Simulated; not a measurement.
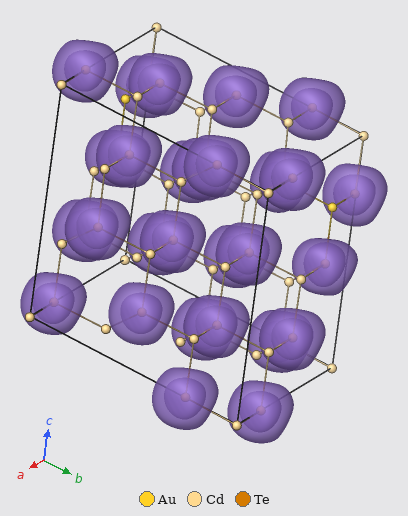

The picture shows: Cd₁₅Te₁₆Au (cell with a defect). Isosurface of the electron localisation function at 0.55 (purple), seen slightly off an axis. Core shells and regions of very low density are left out. Sticks mark near contacts.

Spin-polarised.

Theory: DFT r2SCAN, scalar-relativistic, plane waves, PAW.

Core electrons are frozen (PAW), and the valence fields are smoothed inside the atomic spheres.

Input

```
crystal:
  lattice:
    - [-6.5576974968, -6.5576974968, 6.5576974968]
    - [6.5576974968, -6.5576974968, -6.5576974968]
    - [6.5576974968, 6.5576974968, 6.5576974968]
  atoms:
    - { symbol: Au, position: [0.2617001059, 0.0105728798, 0.7611547345], spin: 0.2 }
    - { symbol: Cd, position: [0.0, 0.0, 0.0] }
    - { symbol: Cd, position: [0.5, 0.75, 0.75] }
    - { symbol: Cd, position: [0.25, 0.75, 0.0] }
    - { symbol: Cd, position: [0.0, 0.75, 0.25] }
    - { symbol: Cd, position: [0.75, 0.0, 0.25] }
    - { symbol: Cd, position: [0.5, 0.0, 0.5] }
    - { symbol: Cd, position: [0.0, 0.25, 0.75] }
    - { symbol: Cd, position: [0.75, 0.5, 0.75] }
    - { symbol: Cd, position: [0.5, 0.5, 0.0] }
    - { symbol: Cd, position: [0.25, 0.5, 0.25] }
    - { symbol: Cd, position: [0.0, 0.5, 0.5] }
    - { symbol: Cd, position: [0.75, 0.75, 0.5] }
    - { symbol: Cd, position: [0.75, 0.25, 0.0] }
    - { symbol: Cd, position: [0.5, 0.25, 0.25] }
    - { symbol: Cd, position: [0.25, 0.25, 0.5] }
    - { symbol: Te, position: [0.246858253, 0.7505734699, 0.7463316936], spin: 0.2 }
    - { symbol: Te, position: [0.0, 0.75, 0.0] }
    - { symbol: Te, position: [0.5, 0.5, 0.75] }
    - { symbol: Te, position: [0.25, 0.5, 0.0] }
    - { symbol: Te, position: [0.0, 0.5, 0.25] }
    - { symbol: Te, position: [0.75, 0.75, 0.25] }
    - { symbol: Te, position: [0.5, 0.75, 0.5] }
    - { symbol: Te, position: [-0.0104664671, -0.0112259454, 0.7351985077], spin: 0.2 }
    - { symbol: Te, position: [0.75, 0.25, 0.75] }
    - { symbol: Te, position: [0.5048962913, 0.2658728379, 0.0152993168], spin: 0.2 }
    - { symbol: Te, position: [0.25, 0.25, 0.25] }
    - { symbol: Te, position: [0.0, 0.25, 0.5] }
    - { symbol: Te, position: [0.75, 0.5, 0.5] }
    - { symbol: Te, position: [0.75, 0.0, 0.0] }
    - { symbol: Te, position: [0.5, 0.0, 0.25] }
    - { symbol: Te, position: [0.2542264776, 0.0052811755, 0.5032729109], spin: 0.2 }
  host:
    lattice:
      - [0.0, 3.2788487484, 3.2788487484]
      - [3.2788487484, 0.0, 3.2788487484]
      - [3.2788487484, 3.2788487484, 0.0]
    atoms:
      - { symbol: Cd, position: [0.0, 0.0, 0.0] }
      - { symbol: Te, position: [0.75, 0.75, 0.75] }
basis:
  ecutwfc: 500
  xc_grid: 3
kpoints:
  mp_grid: { grid: [2, 2, 2], shift: [0.5, 0.5, 0.5] }
hamiltonian:
  xc: r2scan
scf:
  occupations: { method: gaussian, width: 0.01 }
output:
  forces: true
  stress: false
  eigenvalues: true
  populations: true
  charged_corrections:
    defect_position: [0.25, 0.0, 0.75]
    epsilon: [[10.7202, 0.0, 0.0], [0.0, 10.7202, 0.0], [0.0, 0.0, 10.7202]]
  write_density: true
  write_potential: true
  elf: true
  volumetric_format: npy
magnetization:
  spin_polarized: true
relax:
  adjacent_minimum: "off"
  f_tol: 0.025
  max_steps: 45
```

Run with:

```sh
dft run input.yaml --threads 8 --pin off --max-ram 20480MiB --backend cpu --events-out ev --progress --plain --runs-dir out
```

The fields are those of the relaxed geometry.

### Describe the localisation domains.

The surface consists of 16 regions wrapped around Te (the valence shell of each), counted in one cell of 32 atoms. Regions shared between cells count once.

Values along the shortest contacts:
Te–Au (2.74 Å): the ELF is about 0.40 at the midpoint and 0.25 at its lowest between the atoms (no shared electron pair shows on this line). Cd–Te (2.83 Å): the ELF is about 0.50 at the midpoint.

Run time: the r2SCAN relaxation behind this (32 atoms in its input) needed 12 min of wall time on 8 threads of Intel Xeon Platinum 8259CL (Skylake/Cascade Lake), with a peak memory of 17 GiB. The machine was shared, and the program was a development build.
